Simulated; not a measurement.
System: Si₂Ni (space group Fm-3m).

How it was computed, with an electronic-structure code: plane-wave DFT, collinear spins; energies at scaled volumes of the given cell, shape and fractions fixed, counted from the fit's minimum, third-order Birch-Murnaghan fit. All runs: collinear spin.

| setting | value |
| --- | --- |
| k mesh | 9×9×9 |
| occupations | Fermi–Dirac |
| smearing width | 0.05 eV |
| potentials | built-in PAW |

Settings that differ: PBE: density cutoff 1680 eV, wave cutoff 420 eV; r2SCAN: density cutoff 2000 eV, wave cutoff 500 eV.

What does the calculation give for the pressure against volume, with one curve for each functional? The cases: PBE; r2SCAN.

The fitted equilibrium volumes, smallest first, are r2SCAN 13.032, PBE 13.502 Å³/atom. The fitted bulk moduli, smallest first, are PBE 144.5, r2SCAN 153.0 GPa. For PBE, the pressure falls from 14.84 GPa at volume 12.38 Å³/atom to −4.48 GPa at 13.96 Å³/atom, and changes sign near 13.50 Å³/atom. For r2SCAN, the pressure falls from 8.97 GPa at volume 12.38 Å³/atom to −9.09 GPa at 13.96 Å³/atom, and changes sign near 13.04 Å³/atom.

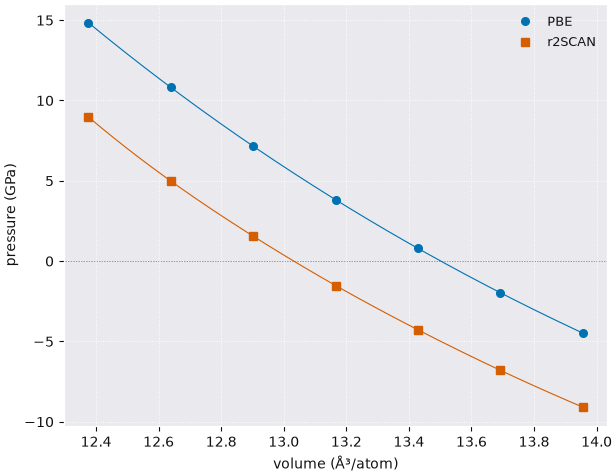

Limits of the calculation: state may lie high (r2SCAN).

Wall time of the runs with 3 atoms in the input: PBE single point (7 runs), 2.4 to 3 s each; r2SCAN single point (7 runs), 7.2 to 8.2 s each; PBE equation of state, 19 s; r2SCAN equation of state, 54 s. They ran on 2 threads of Arm Neoverse V1. Each time covers all that its run computed. The hosts were shared with other jobs. The program was a development build.
